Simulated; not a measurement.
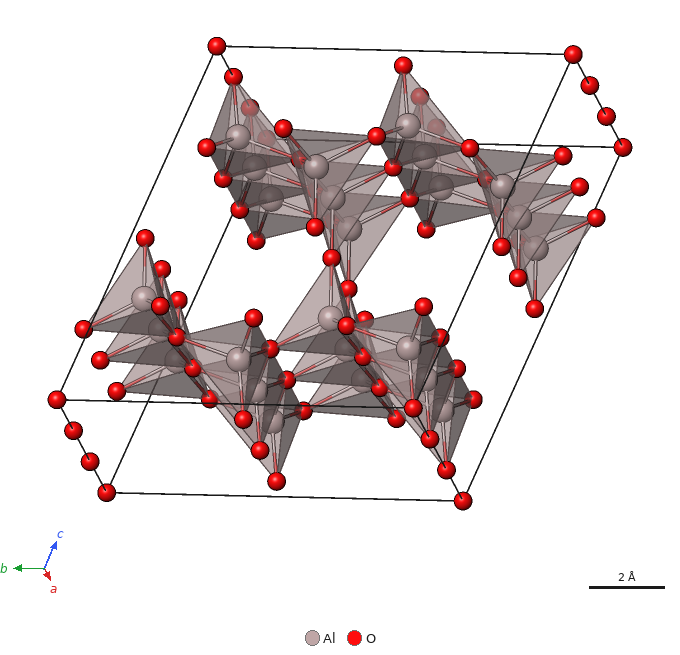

**Figure 1.** The structure as given in the input (polyhedral view of the cell of the calculation, seen at an oblique angle; polyhedra are completed across the faces of the cell).

**Single-point calculation of Al2O3 (part 1 of 2)**

The run: single-point calculation of Al2O3 (Pnnm, 60 atoms in the cell). Method and program: DFT PBE, scalar-relativistic, plane waves, PAW, no spin polarisation.

The structure derives from a Materials Project entry.

## The program's output
```
Warning: the atoms were moved onto the symmetric positions of the space group found under crystal.symmetry.tolerance 1.0e-5 (fractional; no operation is sought that the atoms, as they stand in a round, miss by more than twice it, and no atom is moved by as much as it), and the run uses the moved positions. Before a round's move an operation carried an atom to 1.94e-5 Å from where it should land, the largest such distance. Atom 28 (counting from 0) moved farthest, by 1.12e-5 Å; the longest move in fractions of the cell, of whichever atom, is 0.13 of the tolerance, in 1 round. To run the atoms as typed, lower crystal.symmetry.tolerance until the operations that they miss are no longer found, or set crystal.symmetry.detect: false (a key that needs symmetry detection or time reversal refuses this as the deck is read). The positions used, in the order of the run's atom list: position: [0.026400333333333303, 0.579201, 0.675427]; position: [0.5264003333333332, 0.07920100000000001, 0.675427]; position: [0.8597336666666666, 0.07920100000000001, 0.675427]; position: [0.3597336666666666, 0.579201, 0.675427]; position: [0.6930669999999999, 0.579201, 0.675427]; position: [0.193067, 0.07920100000000001, 0.675427]; position: [0.9735996666666666, 0.4207990000000001, 0.324573]; position: [0.4735996666666667, 0.920799, 0.324573]; position: [0.8069329999999999, 0.920799, 0.324573]; position: [0.30693299999999996, 0.4207990000000001, 0.324573]; position: [0.6402663333333333, 0.4207990000000001, 0.324573]; position: [0.14026633333333333, 0.920799, 0.324573]; position: [0.9679246666666667, 0.9037740000000001, 0.824573]; position: [0.46792466666666666, 0.403774, 0.824573]; position: [0.8012579999999999, 0.403774, 0.824573]; position: [0.301258, 0.9037740000000001, 0.824573]; position: [0.6345913333333333, 0.9037740000000001, 0.824573]; position: [0.13459133333333329, 0.403774, 0.824573]; position: [0.6987419999999999, 0.09622600000000009, 0.175427]; position: [0.19874199999999995, 0.596226, 0.175427]; position: [0.5320753333333332, 0.596226, 0.175427]; position: [0.03207533333333328, 0.09622600000000009, 0.175427]; position: [0.36540866666666666, 0.09622600000000009, 0.175427]; position: [0.8654086666666666, 0.596226, 0.175427]; position: [0.9794476666666666, 0.43834266666666677, 0.7530501666666667]; position: [0.47944766666666666, 0.9383426666666668, 0.7530501666666667]; position: [0.8127809999999999, 0.9383426666666668, 0.7530501666666667]; position: [0.312781, 0.43834266666666677, 0.7530501666666667]; position: [0.6461143333333332, 0.43834266666666677, 0.7530501666666667]; position: [0.14611433333333326, 0.9383426666666668, 0.7530501666666667]; position: [-2.4305401971947785e-17, 4.7444687729710164e-17, 0.0]; position: [0.5, 0.5, 0.0]; position: [0.8333333333333333, 0.5, 0.0]; position: [0.3333333333333333, 4.7444687729710164e-17, 0.0]; position: [0.6666666666666666, 4.7444687729710164e-17, 0.0]; position: [0.16666666666666663, 0.5, 0.0]; position: [0.7715690833333333, 0.3147074166666667, 0.25305]; position: [0.2715690833333333, 0.8147074166666667, 0.25305]; position: [0.6049024166666666, 0.8147074166666667, 0.25305]; position: [0.10490241666666662, 0.3147074166666667, 0.25305]; position: [0.43823575, 0.3147074166666667, 0.25305]; position: [0.9382357499999999, 0.8147074166666667, 0.25305]; position: [0.8950975833333333, 0.6852925833333334, 0.74695]; position: [0.39509758333333334, 0.1852925833333334, 0.74695]; position: [0.7284309166666666, 0.1852925833333334, 0.74695]; position: [0.22843091666666665, 0.6852925833333334, 0.74695]; position: [0.56176425, 0.6852925833333334, 0.74695]; position: [0.06176425, 0.1852925833333334, 0.74695]; position: [0.020552333333333304, 0.5616573333333333, 0.24694983333333334]; position: [0.5205523333333333, 0.06165733333333335, 0.24694983333333334]; position: [0.8538856666666667, 0.06165733333333335, 0.24694983333333334]; position: [0.3538856666666667, 0.5616573333333333, 0.24694983333333334]; position: [0.6872189999999999, 0.5616573333333333, 0.24694983333333334]; position: [0.187219, 0.06165733333333335, 0.24694983333333334]; position: [-2.4305401971947785e-17, 0.5, 0.5]; position: [0.5, 4.7444687729710164e-17, 0.5]; position: [0.8333333333333333, 4.7444687729710164e-17, 0.5]; position: [0.3333333333333333, 0.5, 0.5]; position: [0.6666666666666666, 0.5, 0.5]; position: [0.16666666666666663, 4.7444687729710164e-17, 0.5];
Engine: dft, x86_64-unknown-linux-gnu
Pseudopotentials: kind: paw
Pseudopotential: Al, paw, valence charge 3, recommended cutoff 420 eV (normal), Al.paw
Pseudopotential: O, paw, valence charge 6, recommended cutoff 420 eV (normal), O.paw
Functional definition: PBE
  parameter kappa = 0.804
  parameter beta = 0.06672455060314922
  exchange = pbe_x(kappa = kappa, mu = beta*pi^2/3)
  correlation = pbe_c(beta = beta)
Crystal: 60 atoms, lattice volume = 825.943 Å³
Basis set: ecut = 420 eV, 16159 PW (Γ), exchange–correlation on 128×144×144 points (8 copies of the dense FFT grid, shifted against one another)
Bands: 204, of which v1, the nominal top of the filled ones, is band 144 counted from 1 (143 counted from 0)
Symmetry: 12 space group operations
Space group: Pnnm (ITA 58), of the structure as read, at distance tolerance 9.4e-5 Å
k-points: 4
Non-local potential: Al, projectors of the file, l = 0: 2, l = 1: 2, l = 2: 1
Non-local potential: O, projectors of the file, l = 0: 2, l = 1: 2, l = 2: 1
PAW form: soft (Blöchl's): semilocal exchange-correlation on the pseudo side does not see the compensation charge
PAW one-centre angular grid: Al, 110 points (default); XC on 64 Gauss nodes
PAW one-centre angular grid: O, 110 points (default); XC on 64 Gauss nodes
Initial density: superposition of atomic densities (neutral atoms: chi_scale 0, normalization atom), corrected by the library's trained network
Initial wavefunctions: pseudopotential atomic-orbital guess
Functional: x = pbe(κ = 0.804, μ = 0.2195149727645171), c = pbe(β = 0.06672455060314922)
SCF iter   1: F=—  HF=-33411.898834 eV  |F-HF|=—  |Δ(HF+E_count)|=         —  Δρ=1.46e-3  dr2=1.13e-2  ethr=1.77e-3  ⟨swp⟩=6.0  Hψ=3638  notcnv=0  defer=73
preconditioner: auto → Resta (q_TF=auto, 2.289 Å⁻¹)  ε∞=3.1  [insulator: Δε(μ)=3.526 eV  Ē_g=15.146 eV  σ=0.050 eV  W_gap=1.00  n_scr=168 (ndim 8)  ℏωp=21.9 eV  f_vac=0.148  D(μ)=0.00/eV (n_scr^D=0)  ε∞_Penn≈3.1]
SCF iter   2: F=—  HF=-33411.897052 eV  |F-HF|=—  |Δ(HF+E_count)|=   1.78e-3  Δρ=8.31e-4  dr2=4.96e-3  ethr=3.91e-6  ⟨swp⟩=2.0  Hψ=1458  notcnv=0  defer=204
SCF iter   3: F=—  HF=-33411.898505 eV  |F-HF|=—  |Δ(HF+E_count)|=   1.45e-3  Δρ=7.67e-4  dr2=3.29e-3  ethr=1.72e-6  ⟨swp⟩=2.0  Hψ=1176  notcnv=0  defer=55
automatic band count: iteration 3 solves 166 bands in place of 204: the levels show a gap, and the empty bands left out lie too high to hold charge; the band table lists the bands solved (type scf.n_extra_bands for more)
SCF iter   4: F=—  HF=-33411.897707 eV  |F-HF|=—  |Δ(HF+E_count)|=   7.98e-4  Δρ=2.37e-4  dr2=3.30e-4  ethr=1.14e-6  ⟨swp⟩=2.5  Hψ=1012  notcnv=0  defer=55
SCF iter   5: F=—  HF=-33411.897800 eV  |F-HF|=—  |Δ(HF+E_count)|=   9.35e-5  Δρ=1.09e-4  dr2=6.78e-5  ethr=1.15e-7  ⟨swp⟩=2.0  Hψ=1177  notcnv=0  defer=55
SCF iter   6: F=—  HF=-33411.898059 eV  |F-HF|=—  |Δ(HF+E_count)|=   2.59e-4  Δρ=5.41e-5  dr2=1.67e-5  ethr=2.35e-8  ⟨swp⟩=2.0  Hψ=1073  notcnv=0  defer=55
SCF iter   7: F=—  HF=-33411.898056 eV  |F-HF|=—  |Δ(HF+E_count)|=   3.21e-6  Δρ=1.60e-5  dr2=1.36e-6  ethr=5.82e-9  ⟨swp⟩=2.0  Hψ=1081  notcnv=0  defer=55
SCF iter   8: F=-33411.898056 eV  HF=-33411.898056 eV  |F-HF|=6.02e-8  |Δ(HF+E_count)|=   6.88e-9  Δρ=3.91e-6  dr2=8.28e-8  ethr=3.47e-11  ⟨swp⟩=9.5  Hψ=3194  notcnv=0
SCF 1 converged in 8 iterations: F = -33411.898056 eV  dr2 = 8.28e-8
  greatest PAW one-centre occupation: 0.860 electrons in one spin orbital (limit 2), on the O atom at site 59 (counted from 0), in its partial waves of l = 0
SCF converged after 8 iterations
Free energy (F): -33411.898056 eV
Harris-Foulkes:  -33411.898056 eV  (|F-HF|=6.02e-8)
Internal energy: -33411.898056 eV  (E = F + TS)
E sigma→0 (E₀):  -33411.898056 eV
Fermi energy:    4.610321 eV
--- Per-component energies (eV) ---
  E_band       = -1127.704488
  E_kinetic    = 6998.723028
  E_local      = -18316.231751  (includes V_loc(G=0)·N_el)
  E_nonlocal   = 1963.463824
  E_hartree    = 6876.185372
  E_xc         = -3639.642018
  E_vxc        = -4121.344198  (∫ρ·V_xc dr)
  E_paw        = -16936.100098  (= ΣΔE_a)
  E_vpaw       = -1404.745620  (= ΣTr[D̂ρ^β])
  E_aug_tail   = 0.090521  (compensation charges beyond the density's cutoff)
  E_ewald      = -10358.386934
  E_smearing   = -0.000000  (= −TS)
  E_closure    = -0.000000  (closes the sum)
  Σ components = -33411.898056   (vs F -33411.898056, Δ=0.00e0)
--- Forces (eV/Å), atoms counted from 1 ---
  atom   1  Al     0.04722244    -0.02612859    -0.00001433
  atom   2  Al     0.04722244    -0.02612859    -0.00001433
  atom   3  Al     0.04722244    -0.02612859    -0.00001433
  atom   4  Al     0.04722244    -0.02612859    -0.00001433
  atom   5  Al     0.04722244    -0.02612859    -0.00001433
  atom   6  Al     0.04722244    -0.02612859    -0.00001433
  atom   7  Al    -0.04722244     0.02612859     0.00001433
  atom   8  Al    -0.04722244     0.02612859     0.00001433
  atom   9  Al    -0.04722244     0.02612859     0.00001433
  atom  10  Al    -0.04722244     0.02612859     0.00001433
  atom  11  Al    -0.04722244     0.02612859     0.00001433
  atom  12  Al    -0.04722244     0.02612859     0.00001433
  atom  13  Al     0.04782327     0.02575090     0.00001351
  atom  14  Al     0.04782327     0.02575090     0.00001351
  atom  15  Al     0.04782327     0.02575090     0.00001351
  atom  16  Al     0.04782327     0.02575090     0.00001351
  atom  17  Al     0.04782327     0.02575090     0.00001351
  atom  18  Al     0.04782327     0.02575090     0.00001351
  atom  19  Al    -0.04782327    -0.02575090    -0.00001351
  atom  20  Al    -0.04782327    -0.02575090    -0.00001351
  atom  21  Al    -0.04782327    -0.02575090    -0.00001351
  atom  22  Al    -0.04782327    -0.02575090    -0.00001351
  atom  23  Al    -0.04782327    -0.02575090    -0.00001351
  atom  24  Al    -0.04782327    -0.02575090    -0.00001351
  atom  25  O     -0.15123951     0.10995631     0.00001957
  atom  26  O     -0.15123951     0.10995631     0.00001957
  atom  27  O     -0.15123951     0.10995631     0.00001957
  atom  28  O     -0.15123951     0.10995631     0.00001957
  atom  29  O     -0.15123951     0.10995631     0.00001957
  atom  30  O     -0.15123951     0.10995631     0.00001957
  atom  31  O      0.00000000    -0.00000000    -0.00000000
  atom  32  O      0.00000000    -0.00000000    -0.00000000
  atom  33  O      0.00000000     0.00000000     0.00000000
  atom  34  O      0.00000000    -0.00000000    -0.00000000
  atom  35  O     -0.00000000     0.00000000     0.00000000
  atom  36  O     -0.00000000     0.00000000    -0.00000000
  atom  37  O      0.15422302     0.11278887     0.00005241
  atom  38  O      0.15422302     0.11278887     0.00005241
  atom  39  O      0.15422302     0.11278887     0.00005241
  atom  40  O      0.15422302     0.11278887     0.00005241
  atom  41  O      0.15422302     0.11278887     0.00005241
  atom  42  O      0.15422302     0.11278887     0.00005241
  atom  43  O     -0.15422302    -0.11278887    -0.00005241
  atom  44  O     -0.15422302    -0.11278887    -0.00005241
  atom  45  O     -0.15422302    -0.11278887    -0.00005241
  atom  46  O     -0.15422302    -0.11278887    -0.00005241
  atom  47  O     -0.15422302    -0.11278887    -0.00005241
  atom  48  O     -0.15422302    -0.11278887    -0.00005241
  atom  49  O      0.15123951    -0.10995631    -0.00001957
  atom  50  O      0.15123951    -0.10995631    -0.00001957
  atom  51  O      0.15123951    -0.10995631    -0.00001957
  atom  52  O      0.15123951    -0.10995631    -0.00001957
  atom  53  O      0.15123951    -0.10995631    -0.00001957
  atom  54  O      0.15123951    -0.10995631    -0.00001957
  atom  55  O      0.00000000     0.00000000    -0.00000000
  atom  56  O     -0.00000000    -0.00000000     0.00000000
  atom  57  O      0.00000000     0.00000000    -0.00000000
  atom  58  O     -0.00000000     0.00000000    -0.00000000
  atom  59  O      0.00000000     0.00000000    -0.00000000
  atom  60  O     -0.00000000     0.00000000     0.00000000
  max |Σ_I F_I| component: 2.50e-16 eV/Å
--- Band table (eV) ---
```

The run behind this (60 atoms in its input) took 7.3 s (wall time) on 4 threads of Intel Xeon Platinum 8488C (Sapphire Rapids), with a peak memory of 3.1 GiB. Launch command: `dft run input.yaml --threads 4 --pin off --max-ram 10240MiB --backend cpu --events-out ev --progress --plain --runs-dir out`. The host was shared, and the program was a development build.
